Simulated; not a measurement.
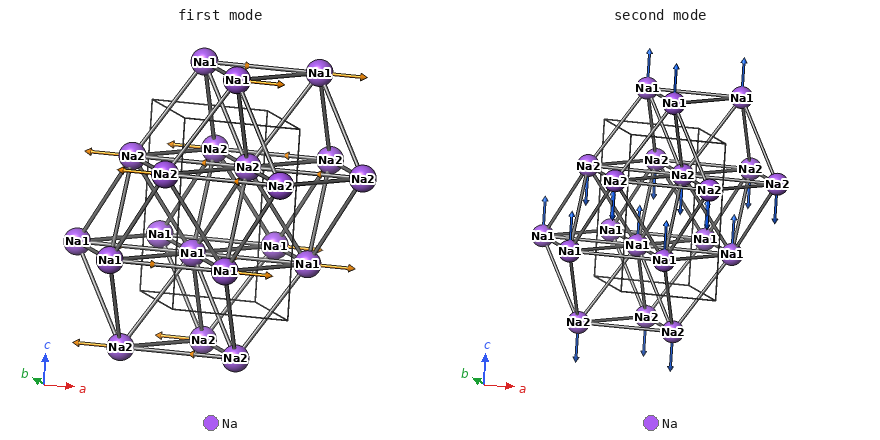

The system is Na (P6_3/mmc, No. 194; 2 atoms in the cell); the picture shows the reference structure; its two panels give the patterns of the first and the second mode as arrows. The energy is mapped over two normal modes frozen in (zone-centre modes of the 2-atom cell of this scan). The first coordinate is: amplitude of mode 4 (58 cm⁻¹), largest displacement; the second: amplitude of mode 6 (137 cm⁻¹), largest displacement. Nothing is relaxed (the cell and all other modes fixed). The scan uses a 7 × 7 grid; 16 points were computed and 33 follow by symmetry. Points are written as (first, second). All energies are given in eV per cell relative to the lowest grid point. Theory: DFT LDA, scalar-relativistic, plane waves, PAW. Settings: cutoff 520 eV, k-mesh 15×15×8 in the order of the run's cell vectors, gaussian smearing 0.15 eV, no spin polarisation.

Its coordinates:

```
CELL_PARAMETERS angstrom
3.62098 0.00000 0.00000
-1.81049 3.13586 0.00000
0.00000 0.00000 5.89817
ATOMIC_POSITIONS crystal
Na 0.33333 0.66667 0.25000
Na 0.66667 0.33333 0.75000
```

The input of one point:

```yaml
crystal:
  lattice:
    - [3.6209798977, 0.0, 0.0]
    - [-1.8104899489, 3.135860578, 0.0]
    - [0.0, 0.0, 5.8981745703]
  atoms:
    - { symbol: Na, position: [0.3333333333, 0.6666666667, 0.25] }
    - { symbol: Na, position: [0.6666666667, 0.3333333333, 0.75] }
basis:
  ecutwfc: 520.0
kpoints:
  mp_grid: { grid: [15, 15, 8] }
hamiltonian:
  xc: lda
  pseudopotentials: { kind: paw }
scf:
  occupations: { method: gaussian, width: 0.15 }
output:
  forces: true
  stress: true
  eigenvalues: true
```

Range: amplitude of mode 4 (58 cm⁻¹), largest displacement from −0.700 to 0.700 Å; amplitude of mode 6 (137 cm⁻¹), largest displacement from −0.436 to 0.436 Å.

**What landscape does the calculation give?**

The lowest grid point is at (0.000 Å, 0.000 Å). It is the only kind of minimum in the scanned range. The highest grid point, (−0.700 Å, −0.436 Å), lies 0.589 eV above the lowest.

```csv
"second ↓, first →",−0.700,−0.467,−0.233,0.000,0.233,0.467,0.700
0.436,0.589,0.486,0.384,0.342,0.384,0.486,0.589
0.291,0.293,0.231,0.168,0.143,0.168,0.231,0.293
0.145,0.134,0.093,0.051,0.034,0.051,0.093,0.134
0.000,0.085,0.050,0.015,0.000,0.015,0.050,0.085
−0.145,0.134,0.093,0.051,0.034,0.051,0.093,0.134
−0.291,0.293,0.231,0.168,0.143,0.168,0.231,0.293
−0.436,0.589,0.486,0.384,0.342,0.384,0.486,0.589
```

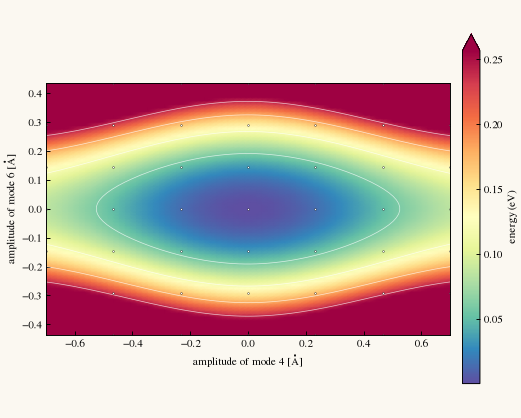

In the figure: a smooth colour map with a few white contour lines, dots at the grid points, one colour for all values above the top of the scale. Between grid points the surface is interpolated.

Time for the 16 points that were run: 14 min on 1 thread of Arm Neoverse N1 (shared host).
